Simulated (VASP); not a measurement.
**NaN₃: density, localisation and related maps**

Input file:

```
PREC = Accurate
ENCUT = 520
EDIFF = 1E-6
ISMEAR = 0
SIGMA = 0.1
LREAL = False
LASPH = True
NELM = 100
ALGO = Normal
ISIF = 2
LWAVE = False
LCHARG = True
GGA = PE
LELF = True
LVHAR = True
NBANDS = 19
```

Launched as:

```sh
cat potpaw_PBE.64/Na_pv/POTCAR potpaw_PBE.64/N/POTCAR > POTCAR
mpirun -np 1 vasp_std > vasp.out
```

Below, planes, directions and counts refer to the conventional cell (a = 3.35 Å, b = 3.35 Å, c = 3.35 Å, α = 90.00°, β = 90.00°, γ = 90.00°).

Space group Pm-3m; a structure from a database of computed crystals, not necessarily the ambient phase; changed on purpose from its base cell (strained, and its atoms moved where the space group lets them); computed pressure about −4 GPa in this cell.

The calculation used Kohn-Sham DFT of a periodic cell, PBE, VASP PAW PBE potentials, recommended in VASP 6.6.1.

In a PAW calculation such maps are meaningful between the atoms, not at the nuclei.

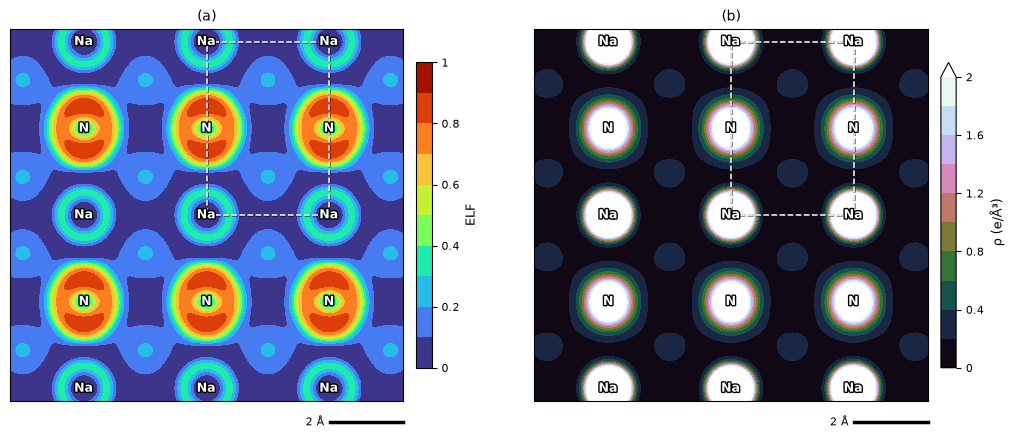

Figure 1. (a) electron localisation function; (b) valence pseudo-density on the (110) plane of the conventional cell.

> Describe what can be read from this map.

The section cuts through Na and N sites. Na–N (2.37 Å): ρ at the midpoint is about 0.16 e/Å³; the ELF peaks at about 0.85 in the valence shell of N, 0.6 Å from its nucleus, and is about 0.10 at the midpoint; a largely ionic contact. Between the atoms the lowest density in this plane is 0.07 e/Å³.

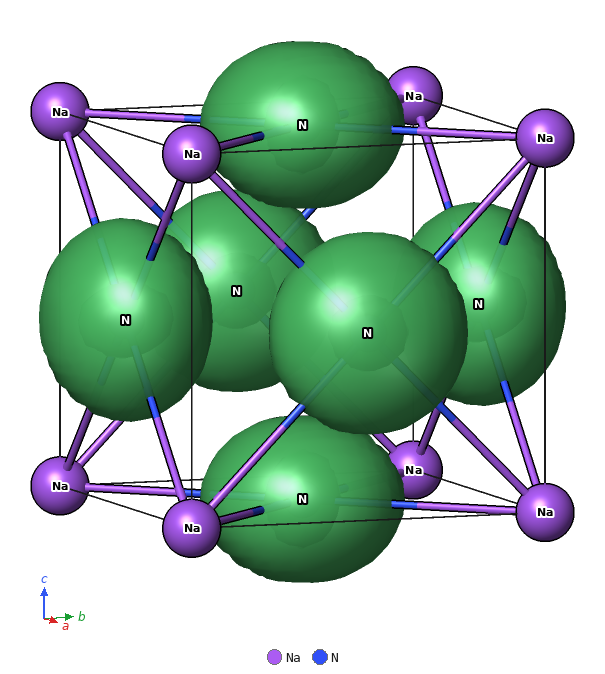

Figure 2. Isosurface of the ELF at 0.7 (green), seen slightly off an axis. Only the valence region is drawn (cores and ρ < 0.01 e/Å³ removed). Sticks mark near contacts.

> What do the ELF domains correspond to?

At this value the surface marks out three regions wrapped around N (the valence shell of each), counted in one cell of 4 atoms. Any copies at cell faces, edges or corners count once.

Cost: the PBE single point behind this (4 atoms in its input) took 19 s of wall time on one MPI rank of Intel Xeon 6975P-C (Granite Rapids). The host was shared with other jobs, which can slow a run.
